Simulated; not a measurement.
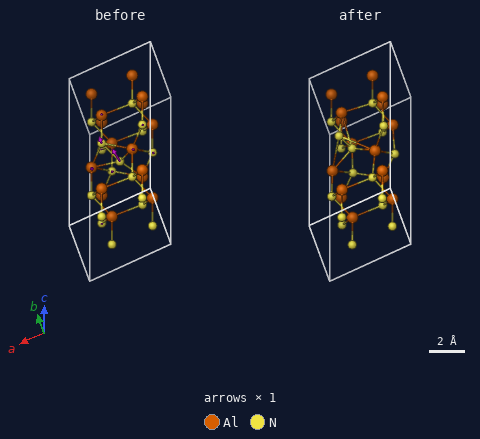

The structure of a defect cell of composition Al16N17 before (left) and after (right) a relaxation, at one scale. The purple arrows give the displacements, at their true length.

A ball-and-stick model of the cell of the calculation (origin shifted), seen from a free direction.

Case: N interstitial, charge +0, atoms relaxed.

Method: DFT PBE, scalar-relativistic, plane waves, PAW. Set-up: plane-wave cutoff 420 eV; k-point mesh 2 × 2 × 2; occupations gaussian; smearing width 0.02 eV; collinear spin; atoms relaxed in a fixed cell; force threshold 0.02 eV/Å; at most 60 steps.

Q: Summarise the run.

A: After 21 accepted moves (23 points after the start) the energy has fallen by 4.096 eV per cell of the calculation. The largest force component goes from 6.2 to 0.011 eV/Å. The line search rejected the trial steps at points 20, 22 of the run, counted from 0. The forces were under the threshold at step 10 (counted from 0), but the run went on from there. The atom that moves furthest is an N atom (0.92 Å along [1 3 1]). Largest moves by element: N 0.92 Å, Al 0.24 Å. The lattice vectors keep their values. Among the contacts that change: Al–N 1.891 → 2.822 Å, Al–N 2.886 → 2.187 Å, N–N 1.802 → 2.456 Å, Al–N 1.902 → 2.525 Å. Near contacts open: Al–N (1.89 → 2.82 Å). Among the angles between lasting bonds that change: Al–N–N 66.2° → 103.2°, N–Al–N 154.8° → 119.8°, N–Al–N 155.2° → 123.3°. The program noted that the starting moments weren't kept.

Limits of the set-up: the k-point mesh may be coarse for a cell with partly filled bands; the periodic images lie only 6.3 Å apart, so the values are limited by the cell's size.

Cost: a run of the PBE relaxation behind this (33 atoms in its input) took 6 min of wall time on 4 threads of Arm Neoverse V1, with a peak memory of 1.3 GiB. The command was `dft run input.yaml --threads 4 --pin off --max-ram 8192MiB --backend cpu --events-out ev --progress --plain --runs-dir out`. The host was shared, so the time is rough. The program was a development build.
